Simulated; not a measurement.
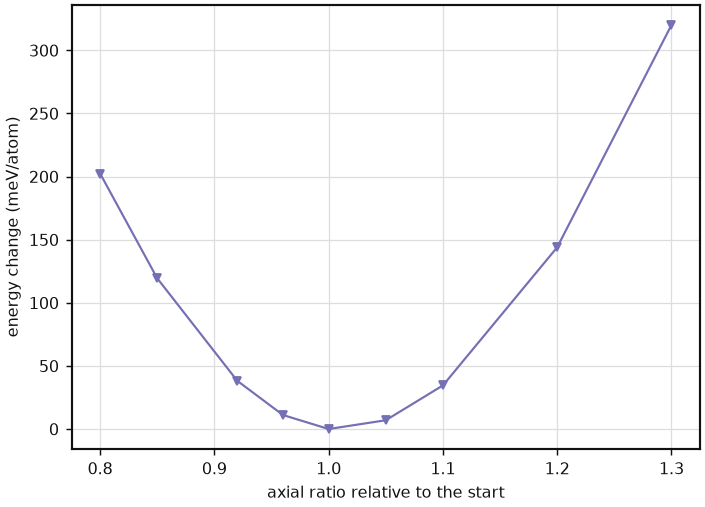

The plot gives the computed energy change against relative axial ratio.

Calculation: deformation of a crystal at fixed volume, lengths along the axis scaled against those across it, fractional coordinates fixed, by plane-wave density functional theory with PAW datasets, free energies less that of the undisturbed cell, pressure positive in compression; scalar-relativistic. Level: PBE, no spin polarisation.

For which of these solids was it computed?
A. GaAs, Pmm2 (No. 25), 19.9 Å³/atom, path axial
B. Cu, P6_3/mmc (No. 194), 11.4 Å³/atom, path axial
C. Al₂O₃, R3m (No. 160), 9.0 Å³/atom, path axial

Answer. B, Cu: energy change from 0 meV/atom to 320 meV/atom. The others give: Al₂O₃, energy change from 0 meV/atom to 542 meV/atom; GaAs, energy change from 0.00 meV/atom to 88.71 meV/atom.

For Al₂O₃, limits of the calculation: reference crystal is not relaxed; the atomic fractions, and in a volume scan the shape, are frozen while scaling, which makes layered, chain and framework solids too stiff.

For Cu, limits of the calculation: reference crystal is not relaxed; the atomic fractions, and in a volume scan the shape, are frozen while scaling, which makes layered, chain and framework solids too stiff.

For GaAs, limits of the calculation: reference crystal is not relaxed; the atomic fractions, and in a volume scan the shape, are frozen while scaling, which makes layered, chain and framework solids too stiff.

Time and hardware: 24 of the runs behind this (PBE single point; inputs of 2 to 5 atoms) took 8.4 to 61 s of wall time each (median 21 s), on one thread of various AMD EPYC and Intel Xeon processors. Launch command: `dft run input.yaml --threads 1 --pin off --max-ram 2560MiB --backend cpu --events-out ev --progress --plain --runs-dir out`. The hosts were shared with other jobs. The program was a development build.
